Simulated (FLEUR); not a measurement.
**InRh: 7 runs along one coordinate**

System: InRh (2 atoms in the cell).
Method: Kohn-Sham DFT of a periodic cell, PBE, all-electron, no spin polarisation (FLEUR MaX-R8.1 (later development tree)).

The 7 runs differ only in the geometry, by an even scaling of the cell at fixed fractional positions. The structure derives from an entry of the Crystallography Open Database.

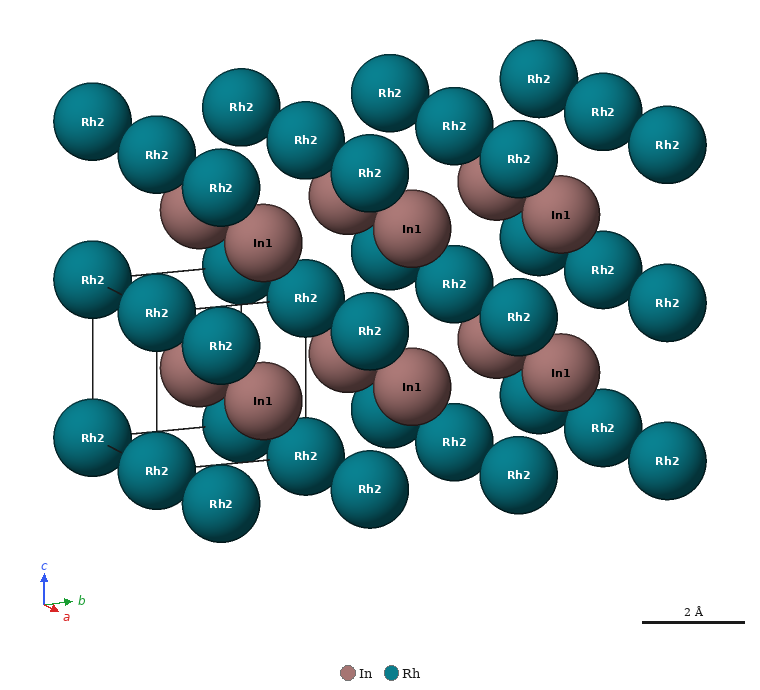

Figure 1. The structure of run 4 (spheres-only view of the cell of the calculation, repeated 2 × 3 × 2, seen slightly off an axis; atoms are numbered from 1 in the order of the input).

**Input of run 4**
```
<?xml version="1.0" encoding="UTF-8" standalone="no"?>
<fleurInput fleurInputVersion="0.39">
   <comment>
      InRh                                                                                                
   </comment>
   <calculationSetup>
      <cutoffs Kmax="3.8" Gmax="11.8" GmaxXC="11.8" numbands="0"/>
      <scfLoop itmax="60" minDistance="0.00001" maxIterBroyd="15" imix="Anderson" alpha="0.05" precondParam="0.0" spinf="2.0" sdNocoIR="T"/>
      <coreElectrons ctail="T" frcor="F" kcrel="0" coretail_lmax="0"/>
      <xcFunctional name="pbe" relativisticCorrections="F"/>
      <magnetism jspins="1"/>
      <soc l_soc="F" theta="0.0" phi="0.0" spav="F"/>
      <expertModes spex="0" secvar="F"/>
      <geometryOptimization l_f="T" forcealpha="1.0" forcemix="BFGS" epsdisp="0.0005" epsforce="0.0002"/>
      <ldaU l_linMix="F" mixParam="0.05" spinf="1.0"/>
   </calculationSetup>
   <cell>
      <bzIntegration valenceElectrons="38.0" mode="hist" fermiSmearingEnergy="0.00183747">
         <kPointListSelection listName="default-1"/>
         <!-- k-points included here -->
         <xi:include xmlns:xi="http://www.w3.org/2001/XInclude" href="kpts.xml"> </xi:include>
      </bzIntegration>
      <!-- symmetry operations included here -->
      <xi:include xmlns:xi="http://www.w3.org/2001/XInclude" href="sym.xml"> </xi:include>
      <bulkLattice scale="1.0">
         <bravaisMatrix>
            <row-1>    6.0395646942215997     0.0000000000000000     0.0000000000000000</row-1>
            <row-2>    0.0000000000000000     6.0395646942215997     0.0000000000000000</row-2>
            <row-3>    0.0000000000000000     0.0000000000000000     6.0395646942215997</row-3>
         </bravaisMatrix>
      </bulkLattice>
   </cell>
   <atomSpecies>
      <species name="Indium (In)" element="In" atomicNumber="49">
         <mtSphere radius="2.23" gridPoints="757" logIncrement="0.017"/>
         <atomicCutoffs lmax="9" lnonsphr="7"/>
         <electronConfig flipSpins="F">
            <coreConfig>(1s1/2) (2s1/2) (2p1/2) (2p3/2) (3s1/2) (3p1/2) (3p3/2) (3d3/2) (3d5/2)</coreConfig>
            <valenceConfig>(4s1/2) (4p1/2) (4p3/2) (5s1/2) (4d3/2) (4d5/2) (5p1/2) (5p3/2)</valenceConfig>
            <stateOccupation state="(5p1/2)" spinUp="0.166667" spinDown="0.166667"/>
            <stateOccupation state="(5p3/2)" spinUp="0.333333" spinDown="0.333333"/>
         </electronConfig>
         <energyParameters s="5" p="5" d="4" f="4"/>
         <lo type="SCLO" l="0" n="4" eDeriv="0"/>
         <lo type="SCLO" l="1" n="4" eDeriv="0"/>
         <lo type="SCLO" l="1" n="4" eDeriv="1"/>
         <lo type="SCLO" l="2" n="4" eDeriv="2"/>
         <lo type="SCLO" l="3" n="4" eDeriv="2"/>
      </species>
      <species name="Rhodium (Rh)" element="Rh" atomicNumber="45">
         <mtSphere radius="2.47" gridPoints="843" logIncrement="0.015"/>
         <atomicCutoffs lmax="10" lnonsphr="8"/>
         <electronConfig flipSpins="F">
            <coreConfig>(1s1/2) (2s1/2) (2p1/2) (2p3/2) (3s1/2) (3p1/2) (3p3/2) (3d3/2) (3d5/2)</coreConfig>
            <valenceConfig>(4s1/2) (4p1/2) (4p3/2) (5s1/2) (4d3/2) (4d5/2)</valenceConfig>
            <stateOccupation state="(5s1/2)" spinUp="0.500000" spinDown="0.500000"/>
            <stateOccupation state="(4d3/2)" spinUp="1.600000" spinDown="1.600000"/>
            <stateOccupation state="(4d5/2)" spinUp="2.400000" spinDown="2.400000"/>
         </electronConfig>
         <energyParameters s="5" p="5" d="4" f="4"/>
         <lo type="SCLO" l="0" n="4" eDeriv="0"/>
         <lo type="SCLO" l="1" n="4" eDeriv="0"/>
         <lo type="SCLO" l="1" n="4" eDeriv="1"/>
         <lo type="SCLO" l="2" n="4" eDeriv="2"/>
         <lo type="SCLO" l="3" n="4" eDeriv="2"/>
      </species>
   </atomSpecies>
   <atomGroups>
      <atomGroup species="Indium (In)">
         <relPos label="                   1">1.000/2.000 1.000/2.000 1.000/2.000</relPos>
         <force calculate="T" relaxXYZ="TTT"/>
      </atomGroup>
      <atomGroup species="Rhodium (Rh)">
         <relPos label="                   2">.0000000000 .0000000000 .0000000000</relPos>
         <force calculate="T" relaxXYZ="TTT"/>
      </atomGroup>
   </atomGroups>
   <output dos="F" band="F" slice="F">
      <checks vchk="F" cdinf="F"/>
      <bandDOS minEnergy="-.5*Htr" maxEnergy="0.5*Htr" sigma="0.015" storeEVData="T"/>
      <vacuumDOS vacdos="F" integ="F" star="F" nstars="0" locx1="0.0" locy1="0.0" locx2="0.0" locy2="0.0" nstm="0" tworkf="0.0"/>
      <unfoldingBand unfoldBand="F" supercellX="1" supercellY="1" supercellZ="1"/>
      <plotting iplot="0" polar="F">
         <plot TwoD="T" vec1="  1.0  0.0  0.0" vec2="  0.0  1.0  0.0" vec3="  0.0  0.0  1.0" zero="  0.0  0.0  0.0" file="plot"/>
      </plotting>
      <chargeDensitySlicing numkpt="0" minEigenval="0.0" maxEigenval="0.0" nnne="0" pallst="F"/>
      <specialOutput eonly="F"/>
      <moessbauerParams electricFieldGradient="T" isomerShift="T" coreHyperfine="T" valenceHyperfine="T"/>
      <magneticCircularDichroism mcd="F" energyLo="-10.0" energyUp="0.0"/>
   </output>
  <!-- We include the file relax.xml here to enable relaxations (see documentation) -->
  <xi:include xmlns:xi="http://www.w3.org/2001/XInclude" href="relax.xml"> <xi:fallback/> </xi:include>
</fleurInput>
```

Command:
```bash
inpgen -f crystal.txt -profile fastHighL; fleur_MPI
```

Lattice vectors (Å) and fractional positions of run 4:
```
   3.196000    0.000000    0.000000
   0.000000    3.196000    0.000000
   0.000000    0.000000    3.196000
In  0.500000  0.500000  0.500000
Rh  0.000000  0.000000  0.000000
```

Run 6 has the same physical settings and fractional positions; its lattice vectors (Å) are:
```
   3.238057    0.000000    0.000000
   0.000000    3.238057    0.000000
   0.000000    0.000000    3.238057
```

**Results, with one run withheld**

| run | volume per atom (Å³) | free energy per atom, from the lowest run given (meV) |
| --- | --- | --- |
| 1 | 15.343 | 82.17 |
| 2 | 15.670 | 48.26 |
| 3 | 15.996 | 24.81 |
| 4 | 16.323 | 8.48 |
| 5 | 16.649 | 0.00 |
| 6 | 16.976 | ? |
| 7 | 17.302 | 1.88 |

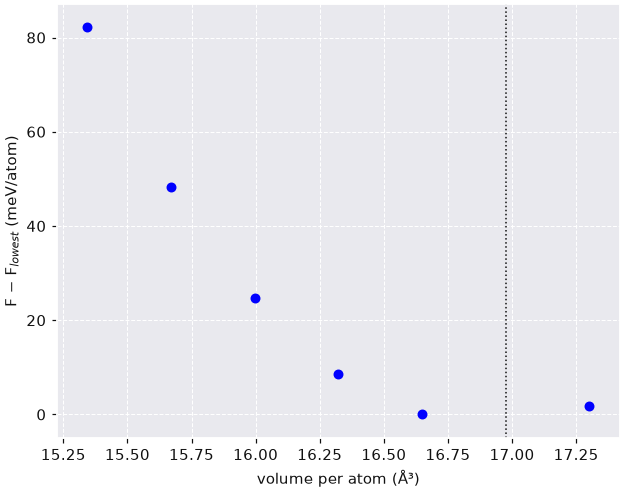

Figure 2. Free energy per atom of the runs given; the dotted line marks run 6.

What should run 6 give?

A cubic polynomial in V^(−2/3) (the Birch–Murnaghan form), fitted to the 6 runs given, misses them by at most 0.35 meV per atom. With x = V^(−2/3) − 0.15624 Å⁻², it reads F = 13.981 + 7165.6 x + 8.1495e+05 x² + 2.9043e+06 x³ (meV per atom). At run 6 it gives −1.94 meV per atom, and the run itself gives −2.29. The fit has its minimum at 16.919 Å³ per atom, where V d²F/dV² gives 150 GPa: the bulk modulus at this level, since symmetry fixes the shape and the positions.

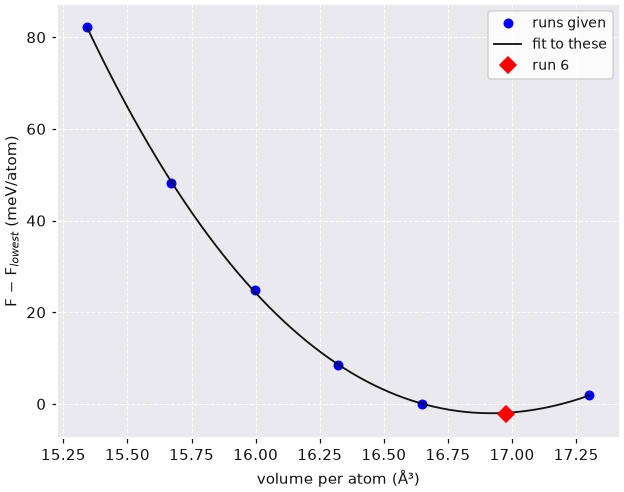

Figure 3. The fit and the withheld run.

**Output (run 6)**
```
Welcome to FLEUR        (www.flapw.de)
      MaX-Release 8.1          (www.max-centre.eu)

 ========== k-point set info ==========
 Selected k-point list: default-1
 k-point list type: mesh
 8 x 8 x 8
 Number of k points: 35

 ------------Calculation Setup---------------------------
 Number of MPI-tasks      :            1
 Number of PE/node        :            1
 Number of OMP-threads    :            1
 Most efficient MPI parallelization for:
           1           5           7          35
 Additional eigenvalue parallelization possible
 Number of basis functions:          298
 Approximate size of matrices (H+S) per k-point:         0.001 GB
 --------------------------------------------------------

 Iteration:     1   Distance:       7.46916402 me/bohr^3

 Iteration:     2   Distance:       6.80718769 me/bohr^3

 Iteration:     3   Distance:       3.45775289 me/bohr^3

 Iteration:     4   Distance:       1.74514866 me/bohr^3

 Iteration:     5   Distance:       3.30946814 me/bohr^3

 Iteration:     6   Distance:       0.40264414 me/bohr^3

 Iteration:     7   Distance:       0.33966741 me/bohr^3

 Iteration:     8   Distance:       0.08282730 me/bohr^3

 Iteration:     9   Distance:       0.05275671 me/bohr^3

 Iteration:    10   Distance:       0.01359917 me/bohr^3

 Iteration:    11   Distance:       0.00814897 me/bohr^3

 Iteration:    12   Distance:       0.00132570 me/bohr^3

 Iteration:    13   Distance:       0.00021755 me/bohr^3

 Iteration:    14   Distance:       0.00015505 me/bohr^3

 Iteration:    15   Distance:       0.00001758 me/bohr^3

 Iteration:    16   Distance:       0.00001547 me/bohr^3

 Iteration:    17   Distance:       0.00000631 me/bohr^3

 ********************************************************************
 Run finished successfully
 Stop message:
   all done
 ********************************************************************
```

Wall times with 2 atoms in the input: PBE equation of state (6 runs), 24 to 26 s each; PBE single point, 48 s. They ran on one thread of Arm Neoverse V1. Each time covers all that its run computed. The hosts were shared with other jobs, which can slow a run.
